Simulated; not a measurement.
Consider Hf2S.

```xyz
6
Lattice="-3.3814 0.0000 0.0000 0.0000 0.0000 11.7410 1.6907 2.9284 0.0000" Properties=species:S:1:pos:R:3 pbc="T T T"
Hf   -1.8321    0.8347   10.5637
Hf    0.1414    2.0937    4.6932
Hf   -1.6850    0.9818    7.0477
Hf   -0.0057    1.9466    1.1773
S     1.6251    2.8628    8.8057
S    -3.3158    0.0656    2.9352
```

Space group P2₁; a cell that goes back to a database of computed crystals (as listed there, or changed since), not necessarily the ambient phase; not relaxed (largest force 0.8 eV/Å).

Level of theory: DFT r2SCAN, scalar-relativistic, plane waves, PAW.

**Predict the valence pseudo-density and electron localisation function between the atoms.**

Hf–S (2.55 Å): ρ at the midpoint is about 0.41 e/Å³; the ELF peaks at about 0.85 in the valence shell of S, 0.8 Å from its nucleus, and is about 0.30 at the midpoint.
Hf–S (2.70 Å): ρ at the midpoint is about 0.3 e/Å³; the ELF peaks at about 0.85 in the valence shell of S, 0.8 Å from its nucleus, and is about 0.25 at the midpoint (no shared electron pair shows on this line).
The ELF has a maximum of about 0.85 in the space between the atoms, 2.0 Å from four Hf atoms, on no atom or two-centre bond.

**Metal or insulator at this level of theory?**

It is metallic or semimetallic at this level of theory: no gap opens.

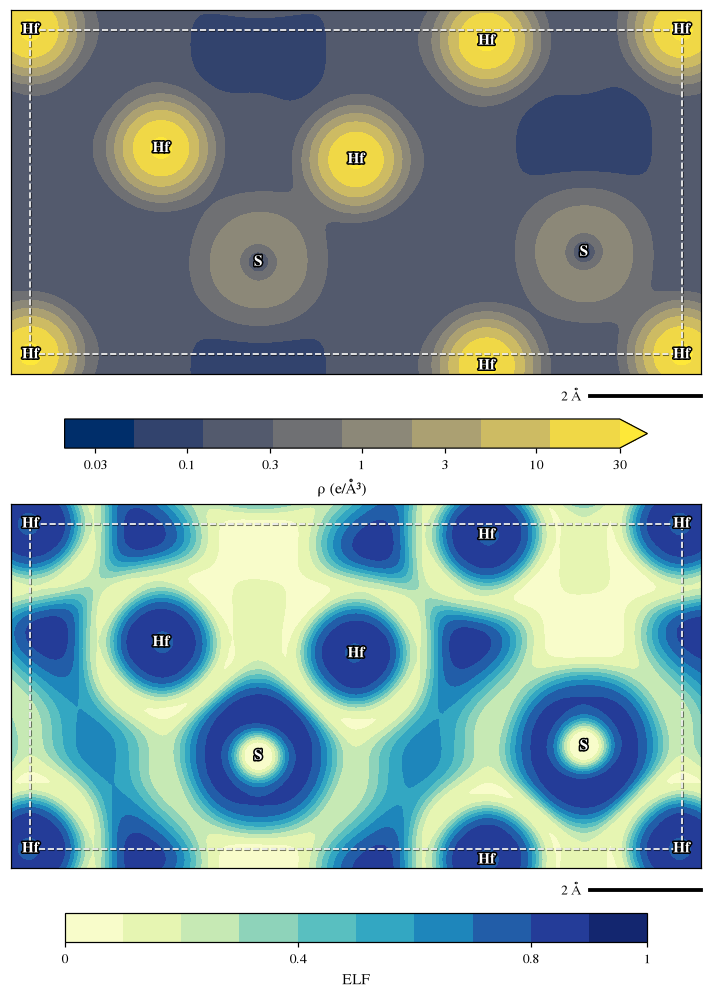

Computed valence pseudo-density and electron localisation function on the (101) plane of the conventional cell, in this order. 

The density is the valence pseudo-density of a PAW calculation; it isn't the true density close to the nuclei.

Timing: the r2SCAN single point behind this (6 atoms in its input) took 6.5 min on 2 threads of virtual AMD Turin (Zen 5), with a peak memory of 3.2 GiB. Launch command: `dft run input.yaml --threads 2 --pin off --max-ram 5120MiB --backend cpu --events-out ev --progress --plain --runs-dir out`. The host was shared with other jobs. The program was a development build.
